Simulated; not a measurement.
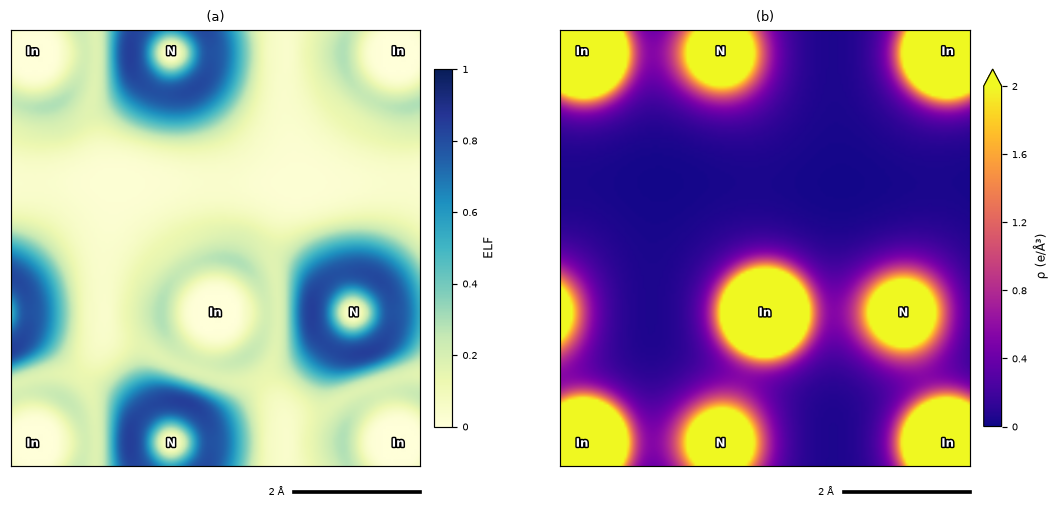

Figure. InN. (a) electron localisation function; (b) valence charge density (pseudo) on the (110) plane of the conventional cell.

Space group P6₃mc.

Method: DFT PBE, scalar-relativistic, plane waves, PAW.

In a PAW calculation such maps are meaningful between the atoms, not at the nuclei.

```
In N
1.0
     3.58053    0.00000    0.00000
    -1.79026    3.10083    0.00000
     0.00000    0.00000    5.78745
In N
2 2
Direct
  0.33333 0.66667 0.99812
  0.66667 0.33333 0.49812
  0.33333 0.66667 0.37688
  0.66667 0.33333 0.87688
```

### What does the map show?

The plane passes through In and N nuclei.
In–N (2.18 Å): the density is about 0.56 e/Å³ at the midpoint; the ELF peaks at about 0.85 in the valence shell of N, 0.7 Å from its nucleus, and is about 0.25 at the midpoint (no localised pair shows between them).
Between the atoms the lowest density in this plane is 0.02 e/Å³.

Run time: the PBE single point behind this (4 atoms in its input) took 13 s (wall time) on one thread of Arm Neoverse V1, with a peak memory of 0.39 GiB. The host was shared, and the program was a development build.
